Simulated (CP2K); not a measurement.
# Geometry relaxation, with input and output: GaP (part 2 of 4)

GaP (F-43m, 2 atoms in the cell); DFT, PBE, Gaussian and plane waves, basis SZV-MOLOPT-SR-GTH, GTH potentials (CP2K 2026.2); 5×5×5 k-mesh. The structure derives from an entry of the Crystallography Open Database. The geometry comes from this level: r2SCAN.

Geometry of the input (Å; fractional positions):
```
3.8543  0.0000  0.0000
1.9272  3.3379  0.0000
1.9272  1.1126  3.1470
Ga -0.0000  0.0000  0.0000
P  0.2500  0.2500  0.2500
```

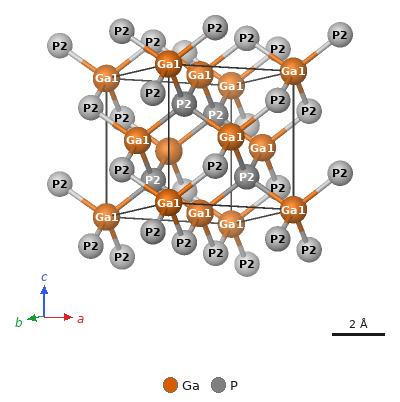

*The structure as given in the input (ball-and-stick view of the cell 4 times as large as that of the calculation, set on its symmetry axes, seen at an oblique angle; neighbours outside the cell are drawn fainter; atoms are numbered from 1 in the order of the input).*

### Log, continued
```
 OPT| **************************************************************************
 OPT| Step number                                                              0
 OPT| Optimization method                                                   BFGS
 OPT| Total energy [hartree]                                      -81.1721651608
 OPT| Internal pressure [bar]                                   74097.9027675150
 OPT| Used time [s]                                                       11.192
 OPT| **************************************************************************
 OPT| Estimated peak process memory [MiB]                                    263

 --------------------------
 OPTIMIZATION STEP:      1
 --------------------------

 CELL| Volume [angstrom^3]:                                            40.689582
 CELL| Vector a [angstrom]:       3.859     0.000     0.000   |a| =     3.859312
 CELL| Vector b [angstrom]:       1.927     3.344     0.000   |b| =     3.859313
 CELL| Vector c [angstrom]:       1.927     1.113     3.153   |c| =     3.859313
 CELL| Angle (b,c), alpha [degree]:                                    60.057125
 CELL| Angle (a,c), beta  [degree]:                                    60.042857
 CELL| Angle (a,b), gamma [degree]:                                    60.042853
 CELL| Numerically orthorhombic:                                              NO
 CELL| Periodicity                                                           XYZ

 Extrapolation method: initial_guess

 Number of electrons:                                                         18
 Number of occupied orbitals:                                                  9
 Number of molecular orbitals:                                                13

 Number of orbital functions:                                                 13
 Number of independent orbital functions:                                     13

 SCF WAVEFUNCTION OPTIMIZATION

  ------------------------------------------------------------------------------
     1 Broy./Diag. 0.30E+00    0.8     1.18600403       -81.1581185138 -8.12E+01
     2 Broy./Diag. 0.30E+00    1.1     0.04657674       -81.2849887698 -1.27E-01
     3 Broy./Diag. 0.30E+00    1.3     0.05106330       -81.2337461748  5.12E-02
     4 Broy./Diag. 0.30E+00    1.7     0.00461704       -81.1849361196  4.88E-02
     5 Broy./Diag. 0.30E+00    1.9     0.00058567       -81.1743240980  1.06E-02
     6 Broy./Diag. 0.30E+00    1.3     0.00013389       -81.1725809824  1.74E-03
     7 Broy./Diag. 0.30E+00    1.3     0.00000520       -81.1724394579  1.42E-04
     8 Broy./Diag. 0.30E+00    1.0     0.00000038       -81.1724892051 -4.97E-05

  *** SCF run converged in     8 steps ***

  Electronic density on regular grids:        -17.9999999067        0.0000000933
  Core density on regular grids:               17.9999999983       -0.0000000017
  Total charge density on r-space grids:        0.0000000916
  Total charge density g-space grids:           0.0000000916

  Overlap energy of the core charge distribution:               0.00000000042069
  Self energy of the core charge distribution:               -113.69477796600728
  Core Hamiltonian energy:                                     33.04592281149866
  Hartree energy:                                              11.42187787773531
  Exchange-correlation energy:                                -11.94551192871772
  Electronic entropic energy:                                  -0.00000000000000
  Fermi energy:                                                 0.24556391431126

  Total energy:                                               -81.17248920507033
  Total energy (extrapolated to T->0):                        -81.17248920507033

 ENERGY| Total FORCE_EVAL ( QS ) energy [hartree]            -81.172489361117343

 FORCES| Atomic forces [hartree/bohr]
 FORCES|   Atom     x               y               z               |f|
 FORCES|      1  9.57465052E-05  1.58851966E-05  1.11797174E-05   9.76970768E-05
 FORCES|      2  4.20954477E-04  2.82664023E-04  2.00063252E-04   5.45093502E-04
 FORCES| Sum     5.16700982E-04  2.98549220E-04  2.11242969E-04
 FORCES| Total atomic force                                       6.33036439E-04

 STRESS| Analytical stress tensor [bar]
 STRESS|                        x                   y                   z
 STRESS|      x        7.26321428893E+04   4.09727239835E+03   2.89908894306E+03
 STRESS|      y        4.09727239835E+03   6.76872694239E+04   1.88878071263E+03
 STRESS|      z        2.89908894306E+03   1.88878071263E+03   6.63537701920E+04
 STRESS| 1/3 Trace                                             6.88910608350E+04
 STRESS| Determinant                                           3.24316085297E+14

 STRESS| Eigenvectors and eigenvalues of the analytical stress tensor [bar]
 STRESS|                        1                   2                   3
 STRESS| Eigenvalues   6.50175100913E+04   6.54941807891E+04   7.61614916247E+04
 STRESS|      x          -0.000235321305     -0.575201186889      0.818011943205
 STRESS|      y          -0.577308445428      0.668006297292      0.469555689578
 STRESS|      z           0.816526119277      0.472134706816      0.332225699125

 SPGR STRESS| Symmetrized stress tensor [GPa]
 SPGR STRESS|                        x                   y                   z
 SPGR STRESS|      x        6.88468811096E+00  -5.14919556331E-03  -3.64338945985E-03
 SPGR STRESS|      y       -5.14919556331E-03   6.89063194197E+00  -4.20701646074E-03
 SPGR STRESS|      z       -3.64338945985E-03  -4.20701646074E-03   6.89360386835E+00
 SPGR STRESS| 1/3 Trace                                             6.88964130709E+00
 SPGR STRESS| Determinant                                           3.27031149680E+02

 SPGR STRESS| Eigenvectors and eigenvalues of the symmetrized stress tensor [GPa]
 SPGR STRESS|                        1                   2                   3
 SPGR STRESS| Eigenvalues   6.87969210644E+00   6.89265217513E+00   6.89657963972E+00
 SPGR STRESS|      x           0.783905525185     -0.620880109794     -0.000129797135
 SPGR STRESS|      y           0.506866025868      0.640075300798     -0.577399723873
 SPGR STRESS|      z           0.358579083893      0.452561044027      0.816461598622

 OPT| **************************************************************************
 OPT| Step number                                                              1
 OPT| Optimization method                                                   BFGS
 OPT| Total energy [hartree]                                      -81.1724893611
 OPT| Internal pressure [bar]                                   68896.4130709483
 OPT| Effective energy change [hartree]                            -0.0003242003
 OPT| Predicted energy change [hartree]                            -0.0001710788
 OPT| Scaling factor                                                0.0000000000
 OPT| Step size                                                     0.0115709881
 OPT| Trust radius                                                  0.4724315332
 OPT| Decrease in energy                                                     YES
 OPT| Used time [s]                                                       12.480
 OPT|
 OPT| Maximum step size                                             0.0115709881
 OPT| Convergence limit for maximum step size                       0.0030000000
 OPT| Maximum step size is converged                                          NO
 OPT|
 OPT| RMS step size                                                 0.0053397692
 OPT| Convergence limit for RMS step size                           0.0015000000
 OPT| RMS step size is converged                                              NO
 OPT|
 OPT| Maximum gradient                                              0.0107975265
 OPT| Convergence limit for maximum gradient                        0.0003000000
 OPT| Maximum gradient is converged                                           NO
 OPT|
 OPT| RMS gradient                                                  0.0049828338
 OPT| Convergence limit for RMS gradient                            0.0003000000
 OPT| RMS gradient is converged                                               NO
 OPT|
 OPT| Pressure deviation [bar]                                  68896.4130709483
 OPT| Pressure tolerance [bar]                                    300.0000000000
 OPT| Pressure is converged                                                   NO
 OPT| **************************************************************************
 OPT| Estimated peak process memory after this step [MiB]                    269

 --------------------------
 OPTIMIZATION STEP:      2
 --------------------------

 CELL| Volume [angstrom^3]:                                            43.573938
 CELL| Vector a [angstrom]:       3.929     0.000     0.000   |a| =     3.929105
 CELL| Vector b [angstrom]:       1.927     3.424     0.000   |b| =     3.929320
 CELL| Vector c [angstrom]:       1.927     1.113     3.239   |c| =     3.929424
 CELL| Angle (b,c), alpha [degree]:                                    60.837980
 CELL| Angle (a,c), beta  [degree]:                                    60.631093
 CELL| Angle (a,b), gamma [degree]:                                    60.630241
 CELL| Numerically orthorhombic:                                              NO
 CELL| Periodicity                                                           XYZ

 Extrapolation method: initial_guess

 Number of electrons:                                                         18
 Number of occupied orbitals:                                                  9
 Number of molecular orbitals:                                                13

 Number of orbital functions:                                                 13
 Number of independent orbital functions:                                     13

 SCF WAVEFUNCTION OPTIMIZATION

  ------------------------------------------------------------------------------
     1 Broy./Diag. 0.30E+00    0.7     1.15550675       -81.1246443005 -8.11E+01
     2 Broy./Diag. 0.30E+00    1.1     0.05261578       -81.3019428057 -1.77E-01
     3 Broy./Diag. 0.30E+00    1.3     0.05425023       -81.2474955976  5.44E-02
     4 Broy./Diag. 0.30E+00    1.4     0.00519254       -81.1881680705  5.93E-02
     5 Broy./Diag. 0.30E+00    1.2     0.00076750       -81.1768595668  1.13E-02
     6 Broy./Diag. 0.30E+00    1.1     0.00017666       -81.1746906177  2.17E-03
     7 Broy./Diag. 0.30E+00    1.0     0.00000548       -81.1745393515  1.51E-04
     8 Broy./Diag. 0.30E+00    1.0     0.00000380       -81.1746233342 -8.40E-05
     9 Broy./Diag. 0.30E+00    0.9     0.00000017       -81.1746247125 -1.38E-06

  *** SCF run converged in     9 steps ***

  Electronic density on regular grids:        -17.9999999134        0.0000000866
  Core density on regular grids:               17.9999999983       -0.0000000017
  Total charge density on r-space grids:        0.0000000849
  Total charge density g-space grids:           0.0000000849

  Overlap energy of the core charge distribution:               0.00000000014134
  Self energy of the core charge distribution:               -113.69477796600728
  Core Hamiltonian energy:                                     32.96057524815133
  Hartree energy:                                              11.47127446921337
  Exchange-correlation energy:                                -11.91169646402231
  Electronic entropic energy:                                  -0.00000000000010
  Fermi energy:                                                 0.17960101816123

  Total energy:                                               -81.17462471252365
  Total energy (extrapolated to T->0):                        -81.17462471252360

 ENERGY| Total FORCE_EVAL ( QS ) energy [hartree]            -81.174624691533324

 FORCES| Atomic forces [hartree/bohr]
 FORCES|   Atom     x               y               z               |f|
 FORCES|      1 -2.29545387E-03 -1.75135514E-03 -1.25725952E-03   3.14913556E-03
 FORCES|      2  2.66547086E-03  1.96498627E-03  1.40967621E-03   3.59904056E-03
 FORCES| Sum     3.70016987E-04  2.13631136E-04  1.52416693E-04
 FORCES| Total atomic force                                       4.53631658E-04

 STRESS| Analytical stress tensor [bar]
 STRESS|                        x                   y                   z
 STRESS|      x        2.28161748591E+04   1.51984617284E+04   1.08494060064E+04
 STRESS|      y        1.51984617284E+04   3.29091505898E+03   8.95516125526E+03
 STRESS|      z        1.08494060064E+04   8.95516125526E+03  -2.93501297007E+03
 STRESS| 1/3 Trace                                             7.72402564935E+03
 STRESS| Determinant                                           1.19378577351E+12

 STRESS| Eigenvectors and eigenvalues of the analytical stress tensor [bar]
 STRESS|                        1                   2                   3
 STRESS| Eigenvalues  -9.30292884161E+03  -3.56098566017E+03   3.60359914498E+04
 STRESS|      x          -0.002498667641     -0.577799350080      0.816175022717
 STRESS|      y          -0.577497634739      0.667153845410      0.470533982222
 STRESS|      z           0.816388534051      0.470163437117      0.335344753750

 SPGR STRESS| Symmetrized stress tensor [GPa]
 SPGR STRESS|                        x                   y                   z
 SPGR STRESS|      x        7.95027814513E-01  -8.74637836549E-03  -6.24355918096E-03
 SPGR STRESS|      y       -8.74637836549E-03   8.05067068962E-01  -7.21378972122E-03
 SPGR STRESS|      z       -6.24355918096E-03  -7.21378972122E-03   8.10086523297E-01
 SPGR STRESS| 1/3 Trace                                             8.03393802257E-01
 SPGR STRESS| Determinant                                           5.18360942120E-01

 SPGR STRESS| Eigenvectors and eigenvalues of the symmetrized stress tensor [GPa]
 SPGR STRESS|                        1                   2                   3
 SPGR STRESS| Eigenvalues   7.86460170825E-01   8.08506506101E-01   8.15214729845E-01
 SPGR STRESS|      x           0.781908557218     -0.623390900323     -0.001671389518
 SPGR STRESS|      y           0.507759199870      0.638424565363     -0.578441586756
 SPGR STRESS|      z           0.361662277679      0.451439763131      0.815722095550

 OPT| **************************************************************************
 OPT| Step number                                                              2
 OPT| Optimization method                                                   BFGS
 OPT| Total energy [hartree]                                      -81.1746246915
 OPT| Internal pressure [bar]                                    8033.9380225727
 OPT| Effective energy change [hartree]                            -0.0021353304
 OPT| Predicted energy change [hartree]                            -0.0022286299
 OPT| Scaling factor                                                0.0000000000
 OPT| Step size                                                     0.1615318583
 OPT| Trust radius                                                  0.4724315332
 OPT| Decrease in energy                                                     YES
 OPT| Used time [s]                                                       11.619
 OPT|
 OPT| Maximum step size                                             0.1615318583
 OPT| Convergence limit for maximum step size                       0.0030000000
 OPT| Maximum step size is converged                                          NO
 OPT|
 OPT| RMS step size                                                 0.0745435907
 OPT| Convergence limit for RMS step size                           0.0015000000
 OPT| RMS step size is converged                                              NO
 OPT|
 OPT| Maximum gradient                                              0.0013229286
 OPT| Convergence limit for maximum gradient                        0.0003000000
 OPT| Maximum gradient is converged                                           NO
 OPT|
 OPT| RMS gradient                                                  0.0006105306
 OPT| Convergence limit for RMS gradient                            0.0003000000
 OPT| RMS gradient is converged                                               NO
 OPT|
 OPT| Pressure deviation [bar]                                   8033.9380225727
 OPT| Pressure tolerance [bar]                                    300.0000000000
 OPT| Pressure is converged                                                   NO
 OPT| **************************************************************************
 OPT| Estimated peak process memory after this step [MiB]                    270

 --------------------------
 OPTIMIZATION STEP:      3
 --------------------------
```

Run time: the PBE relaxation behind this (2 atoms in its input) took 81 s (wall time) on 2 threads of Intel Xeon at 2.5 GHz (Skylake/Cascade Lake). Launch command: `cp2k.psmp -i run.inp`. The host was shared, so the time is rough.
